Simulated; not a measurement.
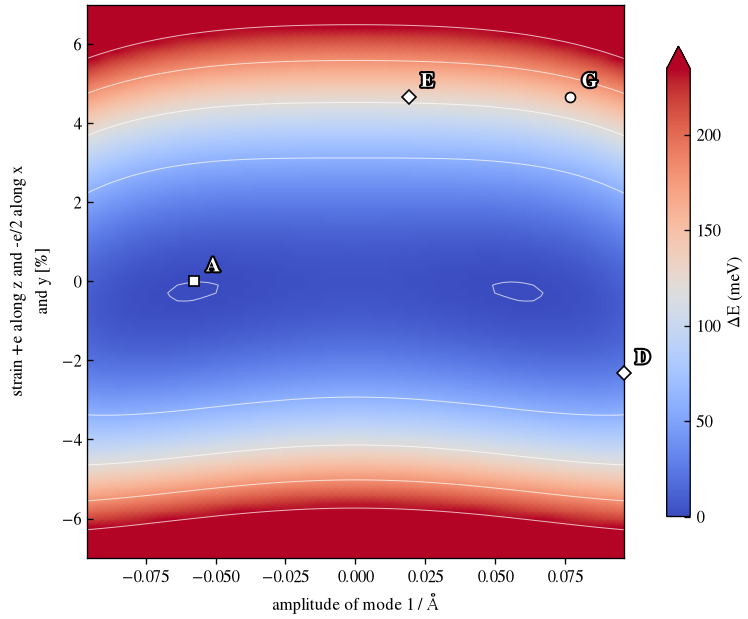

SrTiO3 (Pm-3m, No. 221; 5 atoms in the cell). The energy is mapped over a normal mode and a strain (zone-centre modes of the 5-atom cell of this scan) (x, y and z along the cube axes). First axis: amplitude of mode 1 (141i cm⁻¹), largest displacement in the unstrained cell. Second axis: strain +e along z and -e/2 along x and y. Nothing is relaxed (the pattern is fixed in fractional coordinates). The scan uses an 11 × 7 grid; 42 points were computed and 35 follow by symmetry. Points are written as (first, second). All energies are given in meV per cell relative to the lowest grid point. The calculation used an electronic-structure code, DFT PBE, scalar-relativistic, plane waves, PAW. Settings: cutoff 520 eV, k-mesh 8×8×8, gaussian smearing 0.05 eV, no spin polarisation.

The picture shows a smooth colour map with a few white contour lines, one colour for all values above the top of the scale, lettered points. Between grid points the surface is interpolated.

### Is A the lowest point of the computed grid?

Yes. A, at (−0.058 Å, 0.00 %), has the lowest energy of the grid.

### What kind of point is each of A, E, G: minimum, saddle, maximum or slope?

A: minimum; E: on a slope; G: on a slope. (In these two coordinates alone; a stationary point may lie a little off the grid point.)

### Rank the lettered points by energy, lowest first.

A (0 meV), D (28 meV), E (128 meV), G (151 meV).

PAW datasets: the set soft_1.

The run behind this (5 atoms in its input) took 15 min (wall time) on 2 threads of Arm Neoverse N1. Command: `dft run input.yaml --threads 2 --pin off --max-ram 4096MiB --backend cpu --events-out ev --progress --plain --runs-dir out`. The host was shared, and the program was a development build.
